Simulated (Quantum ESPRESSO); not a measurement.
**GaN: single-point calculation (part 2 of 2)**

The same run, continued: GaN (2 atoms in the cell); Kohn-Sham DFT of a periodic cell, PBE, SSSP 1.3 efficiency PBE, no spin polarisation (Quantum ESPRESSO 7.5); cutoff 952.4 eV, 11×11×11 k-mesh, fermi-dirac of 0.05 eV. The structure derives from a Materials Project entry.

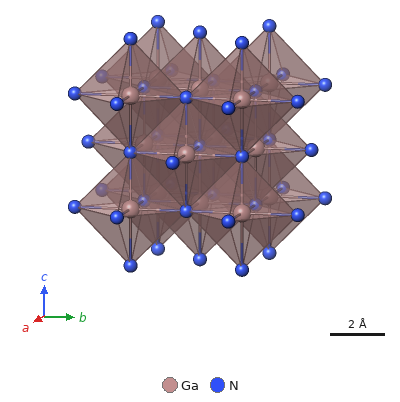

**Figure 1.** The input geometry (polyhedral view of the cell 4 times as large as that of the calculation, set on its symmetry axes, seen slightly off an axis; polyhedra are completed across the faces of the cell). An atom can appear more than once, as a periodic image.

### What the program printed, continued
```
          k =-0.1286-0.2571 0.2571 (  1306 PWs)   bands (ev):

    -2.6944  -1.4499  -1.4420  -1.3807  -1.2486  -1.1248   6.9771  11.3859
    12.6261  18.0089  21.1529  22.7422  22.9153  29.0051  30.0706

          k =-0.0643-0.1928 0.1928 (  1311 PWs)   bands (ev):

    -3.3938  -1.4007  -1.3873  -1.3836  -1.3028  -1.2105   8.6847  11.4598
    12.5856  17.4143  22.4111  23.4417  23.9922  28.5133  29.0458

          k =-0.0000-0.1286 0.1286 (  1307 PWs)   bands (ev):

    -3.9158  -1.3838  -1.3597  -1.3455  -1.3293  -1.2638  10.2306  11.7643
    12.4333  16.3415  24.0599  24.5279  25.5972  27.5921  28.8544

          k = 0.2571 0.0000-0.0000 (  1311 PWs)   bands (ev):

    -3.5813  -1.4164  -1.3315  -1.3056  -1.3056  -1.2496   9.8590  11.4553
    11.4553  17.3177  22.2479  23.3819  25.6678  25.6678  32.8052

          k = 0.3214 0.0643-0.0643 (  1314 PWs)   bands (ev):

    -3.1856  -1.4340  -1.3219  -1.3045  -1.2182  -1.1899   8.7081  11.2144
    11.3348  17.5769  21.2603  22.5548  25.3049  26.1427  33.3390

          k = 0.3857 0.1286-0.1286 (  1298 PWs)   bands (ev):

    -2.7351  -1.4457  -1.3427  -1.3174  -1.1747  -0.8878   7.1924  11.1116
    11.1769  17.5184  20.5926  22.5144  24.5091  27.0594  33.4620

          k = 0.4500 0.1928-0.1928 (  1296 PWs)   bands (ev):

    -2.4072  -1.4575  -1.3903  -1.3040  -1.1510  -0.3931   5.8300  10.6569
    11.3533  17.5258  20.0973  23.0207  23.6334  28.1935  33.5563

          k =-0.1928-0.4500 0.4500 (  1298 PWs)   bands (ev):

    -2.2407  -1.4660  -1.4293  -1.2978  -1.1574  -0.0554   5.1328  10.1714
    11.7036  17.8163  19.8210  22.9356  23.2911  29.6828  33.1084

          k =-0.1286-0.3857 0.3857 (  1296 PWs)   bands (ev):

    -2.2151  -1.4631  -1.4474  -1.3204  -1.1913  -0.3001   5.5323   9.8527
    12.1355  18.4574  19.6780  22.5656  23.0254  31.1273  32.3189

          k =-0.0643-0.3214 0.3214 (  1308 PWs)   bands (ev):

    -2.4168  -1.4449  -1.4405  -1.3717  -1.2404  -0.7841   6.6660   9.8685
    12.5093  19.1576  19.7349  22.5528  22.6204  30.3429  31.2481

          k = 0.0000-0.2571 0.2571 (  1313 PWs)   bands (ev):

    -2.8918  -1.4178  -1.4144  -1.4004  -1.2855  -1.0713   7.8387  10.4194
    12.6831  18.4814  21.1016  22.4926  23.1339  29.0053  30.5769

          k = 0.3857 0.0000-0.0000 (  1299 PWs)   bands (ev):

    -3.0502  -1.4622  -1.2366  -1.2366  -1.2214  -0.9727   8.5884  10.7652
    10.7652  16.5525  21.7226  21.9380  25.8194  25.8194  35.5183

          k = 0.4500 0.0643-0.0643 (  1299 PWs)   bands (ev):

    -2.8697  -1.4765  -1.2541  -1.2223  -1.1715  -0.4821   7.6551  10.3504
    10.5500  15.8196  21.4611  22.2518  25.6825  26.3110  36.0691

          k = 0.5143 0.1286-0.1286 (  1294 PWs)   bands (ev):

    -2.7008  -1.4717  -1.2950  -1.2347  -1.1419   0.1628   6.5721   9.5464
    10.6113  15.8461  21.2223  22.8344  25.0733  27.0314  36.7285

          k =-0.1286-0.5143 0.5143 (  1289 PWs)   bands (ev):

    -2.5523  -1.4522  -1.3426  -1.2642  -1.1455   0.6334   5.8724   8.6847
    10.9376  16.3412  21.0797  23.3054  24.2998  27.9602  35.6752

          k =-0.0643-0.4500 0.4500 (  1297 PWs)   bands (ev):

    -2.4251  -1.4267  -1.3871  -1.3092  -1.1747   0.4829   5.9770   8.1919
    11.4613  17.1322  20.8967  23.1159  23.5552  29.5872  33.2177

          k =-0.0000-0.3857 0.3857 (  1300 PWs)   bands (ev):

    -2.3495  -1.4210  -1.4111  -1.3616  -1.2124  -0.1587   6.4269   8.5581
    12.0520  18.2277  20.3664  22.6239  22.9512  31.4127  31.7370

          k = 0.5143 0.0000-0.0000 (  1291 PWs)   bands (ev):

    -2.9113  -1.5045  -1.1955  -1.1649  -1.1649   0.1107   7.2765  10.1508
    10.1508  14.4352  20.9846  23.1405  26.3058  26.3058  37.1109

          k = 0.5785 0.0643-0.0643 (  1294 PWs)   bands (ev):

    -2.8775  -1.5093  -1.2128  -1.1563  -1.1323   0.7848   6.5851   9.4296
    10.0550  14.2291  20.9056  23.5920  26.2174  26.6296  37.9270

          k =-0.0643-0.5785 0.5785 (  1295 PWs)   bands (ev):

    -2.7784  -1.4884  -1.2557  -1.1880  -1.1301   1.2384   6.3098   8.1019
    10.2787  14.9381  21.2512  23.7397  25.5876  26.8948  37.0427

          k =-0.0000-0.5143 0.5143 (  1296 PWs)   bands (ev):

    -2.6229  -1.4516  -1.3170  -1.2479  -1.1505   1.1099   6.8488   6.8880
    10.7815  15.9391  21.4791  23.4908  24.6419  27.7110  34.8603

          k = 0.6428-0.0000 0.0000 (  1302 PWs)   bands (ev):

    -2.9452  -1.5298  -1.1800  -1.1181  -1.1181   1.3539   6.0248   9.7939
     9.7939  13.2224  20.5111  24.1593  26.7182  26.7182  38.9998

          k =-0.0000-0.6428 0.6428 (  1302 PWs)   bands (ev):

    -2.9107  -1.5215  -1.1976  -1.1309  -1.1161   1.5591   5.9128   9.0607
     9.8730  13.7050  20.7010  24.1980  26.4700  26.7342  39.2648

          k = 0.2571 0.1286 0.0000 (  1311 PWs)   bands (ev):

    -3.3858  -1.4093  -1.3819  -1.3307  -1.3039  -1.2019   8.9847  11.1594
    12.1941  17.6308  21.9702  22.9246  24.7893  26.9203  31.3837

          k = 0.3214 0.1928-0.0643 (  1308 PWs)   bands (ev):

    -2.8428  -1.4270  -1.3846  -1.3674  -1.2500  -1.0612   7.6076  10.7166
    12.2228  18.2948  20.6095  22.5214  23.8440  27.8425  31.8826

          k = 0.3857 0.2571-0.1286 (  1300 PWs)   bands (ev):

    -2.3732  -1.4601  -1.4144  -1.3392  -1.1941  -0.7406   6.1517  10.6011
    12.0406  18.5659  19.6467  22.7885  23.0775  28.9527  32.3394

          k =-0.2571-0.3857 0.5143 (  1292 PWs)   bands (ev):

    -2.1607  -1.4879  -1.4356  -1.3049  -1.1644  -0.3198   5.1343  10.6443
    11.8201  18.7156  19.0576  22.6549  23.1693  30.0440  32.3355

          k = 0.3857 0.1286-0.0000 (  1309 PWs)   bands (ev):

    -2.8927  -1.4480  -1.3209  -1.2365  -1.2355  -0.9012   7.9410  10.4069
    11.3234  17.1821  21.2458  22.0227  25.0059  26.6461  34.5424

          k = 0.4500 0.1928-0.0643 (  1291 PWs)   bands (ev):

    -2.6378  -1.4475  -1.3481  -1.2630  -1.1795  -0.3704   6.8540   9.8725
    11.0359  17.0876  20.9607  22.2754  24.4319  27.6034  34.7700

          k =-0.1928-0.4500 0.5785 (  1301 PWs)   bands (ev):

    -2.4747  -1.4445  -1.3733  -1.2906  -1.1535   0.2178   5.8550   9.4888
    10.8251  17.3530  20.4849  22.9510  23.8556  28.7444  33.5247

          k =-0.1286-0.3857 0.5143 (  1296 PWs)   bands (ev):

    -2.3899  -1.4480  -1.3783  -1.3189  -1.1586   0.3873   5.5642   9.1155
    11.0427  17.8295  20.1309  23.2007  23.4085  30.2696  31.7884

          k =-0.0643-0.3214 0.4500 (  1297 PWs)   bands (ev):

    -2.3903  -1.4394  -1.3842  -1.3397  -1.1899  -0.0653   6.1702   9.0160
    11.5322  18.4033  19.9279  22.6766  23.3396  30.1927  32.1985

          k = 0.0000-0.2571 0.3857 (  1303 PWs)   bands (ev):

    -2.5303  -1.4123  -1.4086  -1.3466  -1.2328  -0.6731   7.0057   9.5428
    12.0210  18.7203  19.9832  22.2820  23.4368  28.8444  33.5451

          k = 0.5143 0.1286 0.0000 (  1304 PWs)   bands (ev):

    -2.8058  -1.4844  -1.2641  -1.1783  -1.1651   0.1547   7.0354   9.7501
    10.1215  15.3834  21.3468  22.6679  25.4880  26.9122  36.4955

          k =-0.1286-0.5143 0.6428 (  1300 PWs)   bands (ev):

    -2.7150  -1.4684  -1.2969  -1.2151  -1.1366   0.7944   6.4632   8.7833
     9.8936  15.8490  21.4738  22.9407  24.8371  27.6891  35.3162

          k =-0.0643-0.4500 0.5785 (  1291 PWs)   bands (ev):

    -2.6039  -1.4373  -1.3336  -1.2743  -1.1385   1.0412   6.3536   7.7771
    10.2000  16.6240  21.4084  23.2517  24.0624  28.5632  33.4351

          k = 0.0000-0.3857 0.5143 (  1297 PWs)   bands (ev):

    -2.4857  -1.4189  -1.3528  -1.3359  -1.1633   0.6552   6.4236   7.7485
    10.8113  17.5008  20.9031  22.9057  23.7011  30.1141  31.6686

          k =-0.0643-0.5785 0.7071 (  1300 PWs)   bands (ev):

    -2.8617  -1.5063  -1.2232  -1.1592  -1.1181   1.3200   6.2054   9.2022
     9.3731  14.4387  20.9841  23.8867  25.6521  27.2370  37.3878

          k =-0.0000-0.5143 0.6428 (  1290 PWs)   bands (ev):

    -2.7670  -1.4766  -1.2670  -1.2107  -1.1184   1.4304   6.4087   7.9692
     9.5783  15.4561  21.4514  23.8018  24.6323  27.7579  35.3680

          k =-0.1928-0.4500 0.7071 (  1303 PWs)   bands (ev):

    -2.5790  -1.4253  -1.3725  -1.2639  -1.1652   0.3163   6.5868   8.8046
    10.3619  17.3282  21.2180  22.1290  24.1915  28.7457  33.4557

          k =-0.1286-0.3857 0.6428 (  1299 PWs)   bands (ev):

    -2.5527  -1.4081  -1.3654  -1.3125  -1.1396   0.8649   6.3087   8.2938
     9.7708  17.6495  20.9776  22.7858  23.7748  30.0377  31.5933

          k =-0.0643-0.4500 0.7071 (  1294 PWs)   bands (ev):

    -2.6872  -1.4370  -1.3204  -1.2610  -1.1182   1.2644   6.6611   8.3888
     8.6512  16.6591  22.0229  22.6973  23.9426  28.8646  33.3666

          k = 0.0000-0.3857 0.6428 (  1290 PWs)   bands (ev):

    -2.6284  -1.3941  -1.3378  -1.3296  -1.1183   1.2925   7.2107   7.2972
     8.8796  17.4147  21.8147  23.0490  23.1645  30.0364  31.6359

     the Fermi energy is    12.9892 ev

!    total energy              =    -298.11428322 Ry
     estimated scf accuracy    <          1.3E-10 Ry
     smearing contrib. (-TS)   =      -0.00000425 Ry
     internal energy E=F+TS    =    -298.11427897 Ry

     The total energy is F=E-TS. E is the sum of the following terms:
     one-electron contribution =     -71.51829799 Ry
     hartree contribution      =      57.06818225 Ry
     xc contribution           =     -43.93783257 Ry
     ewald contribution        =    -127.77275404 Ry
     one-center paw contrib.   =    -111.95357663 Ry

     convergence has been achieved in  20 iterations

     Forces acting on atoms (cartesian axes, Ry/au):

     atom    1 type  1   force =     0.00000000   -0.00000000   -0.00000000
     atom    2 type  2   force =    -0.00000000    0.00000000    0.00000000

     Total force =     0.000000     Total SCF correction =     0.000000

     Computing stress (Cartesian axis) and pressure

          total   stress  (Ry/bohr**3)                   (kbar)     P=       -7.15
  -0.00004863  -0.00000000  -0.00000000           -7.15       -0.00       -0.00
  -0.00000000  -0.00004863   0.00000000           -0.00       -7.15        0.00
   0.00000000   0.00000000  -0.00004863            0.00        0.00       -7.15

=------------------------------------------------------------------------------=
   JOB DONE.
=------------------------------------------------------------------------------=
```

### File pp_density.out
```
This program is part of the open-source Quantum ESPRESSO suite
     for quantum simulation of materials; please cite
         "P. Giannozzi et al., J. Phys.:Condens. Matter 21 395502 (2009);
         "P. Giannozzi et al., J. Phys.:Condens. Matter 29 465901 (2017);
         "P. Giannozzi et al., J. Chem. Phys. 152 154105 (2020);
          URL
     in publications or presentations arising from this work. More details at

     ./tmp/pwscf.save/
     file Ga.pbe-dn-kjpaw_psl.1.0.0.UPF: wavefunction(s)  4S renormalized

     IMPORTANT: XC functional enforced from input :
     Exchange-correlation= PBE
                           (   1   4   3   4   0   0   0)
     Any further DFT definition will be discarded
     Please, verify this is what you really want

     G-vector sticks info
     --------------------
     sticks:   dense  smooth     PW     G-vecs:    dense   smooth      PW
     Sum        1261     637    199                29603    10417    1837

     Using Slab Decomposition

     Calling punch_plot, plot_num =   0
     Writing data to file  density.dat
     Reading data from file  density.dat

     Writing data to be plotted to file density.cube
     Plot Type: 3D                     Output format: Gaussian cube

=------------------------------------------------------------------------------=
   JOB DONE.
=------------------------------------------------------------------------------=
```

### File pp_potential.out
```
This program is part of the open-source Quantum ESPRESSO suite
     for quantum simulation of materials; please cite
         "P. Giannozzi et al., J. Phys.:Condens. Matter 21 395502 (2009);
         "P. Giannozzi et al., J. Phys.:Condens. Matter 29 465901 (2017);
         "P. Giannozzi et al., J. Chem. Phys. 152 154105 (2020);
          URL
     in publications or presentations arising from this work. More details at

     ./tmp/pwscf.save/
     file Ga.pbe-dn-kjpaw_psl.1.0.0.UPF: wavefunction(s)  4S renormalized

     IMPORTANT: XC functional enforced from input :
     Exchange-correlation= PBE
                           (   1   4   3   4   0   0   0)
     Any further DFT definition will be discarded
     Please, verify this is what you really want

     G-vector sticks info
     --------------------
     sticks:   dense  smooth     PW     G-vecs:    dense   smooth      PW
     Sum        1261     637    199                29603    10417    1837

     Using Slab Decomposition

     Calling punch_plot, plot_num =  11
     Writing data to file  potential.dat
     Reading data from file  potential.dat

     Writing data to be plotted to file potential.cube
     Plot Type: 3D                     Output format: Gaussian cube

=------------------------------------------------------------------------------=
   JOB DONE.
=------------------------------------------------------------------------------=
```

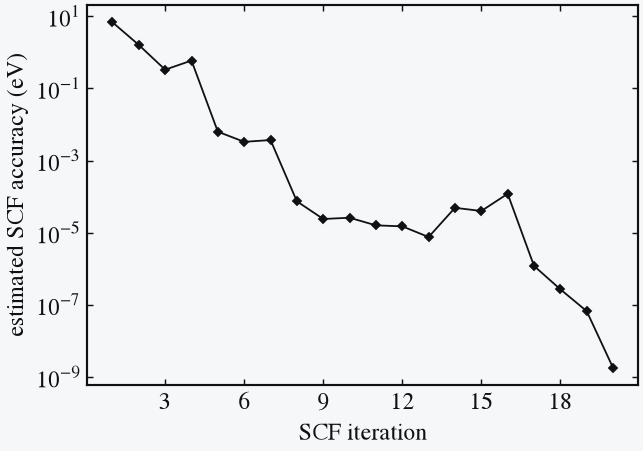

**Figure 2.** Convergence of the self-consistent field: estimated SCF accuracy against the iteration. The field takes 20 iterations in all.

This output came from the following input.

### Input file
```
&CONTROL
  calculation = 'scf'
  prefix = 'pwscf'
  outdir = './tmp'
  pseudo_dir = './pseudo'
  tprnfor = .true.
  tstress = .true.
  disk_io = 'low'
/
&SYSTEM
  ibrav = 0
  nat = 2
  ntyp = 2
  ecutwfc = 70
  ecutrho = 560
  nbnd = 15
  occupations = 'smearing'
  smearing = 'fd'
  degauss = 0.00367493
/
&ELECTRONS
  conv_thr = 4d-10
  electron_maxstep = 120
  mixing_beta = 0.5
/
ATOMIC_SPECIES
Ga    69.7230 Ga.pbe-dn-kjpaw_psl.1.0.0.UPF
N     14.0070 N.pbe-n-radius_5.UPF
CELL_PARAMETERS angstrom
   0.0000000000    2.1352350000    2.1352350000
   2.1352350000    0.0000000000    2.1352350000
   2.1352350000    2.1352350000    0.0000000000
ATOMIC_POSITIONS crystal
Ga     0.0000000000    0.0000000000    0.0000000000
N      0.5000000000    0.5000000000    0.5000000000
K_POINTS automatic
11 11 11 0 0 0
```

### File pp_density.in
```
&INPUTPP
  prefix = 'pwscf'
  outdir = './tmp'
  filplot = 'density.dat'
  plot_num = 0
/
&PLOT
  nfile = 1
  filepp(1) = 'density.dat'
  iflag = 3
  output_format = 6
  fileout = 'density.cube'
/
```

### File pp_potential.in
```
&INPUTPP
  prefix = 'pwscf'
  outdir = './tmp'
  filplot = 'potential.dat'
  plot_num = 11
/
&PLOT
  nfile = 1
  filepp(1) = 'potential.dat'
  iflag = 3
  output_format = 6
  fileout = 'potential.cube'
/
```

Launched with:
```bash
OMP_NUM_THREADS=1 mpirun -n 2 pw.x -nk 2 -in pw.in > pw.out
OMP_NUM_THREADS=1 mpirun -n 1 pp.x -in pp_density.in > pp_density.out
OMP_NUM_THREADS=1 mpirun -n 1 pp.x -in pp_potential.in > pp_potential.out
```

### Results in brief

| quantity | value |
| --- | --- |
| outcome | converged |
| space group (tolerance 0.01 Å) | Fm-3m (225) |
| electrons treated | 18 |
| free energy | −4056.0515 eV |
| Fermi energy | 12.989 eV |
| gap on the k-point mesh | 0.54 eV |
| pressure | −0.72 GPa |
| largest force (length of the vector) | under 0.001 eV/Å |
| hardware | 2 threads of Intel Xeon (Granite Rapids), 96 GiB of memory available, shared host |
| wall time | 18 s (CPU time 33 s) |
| peak memory | 0.24 GiB |
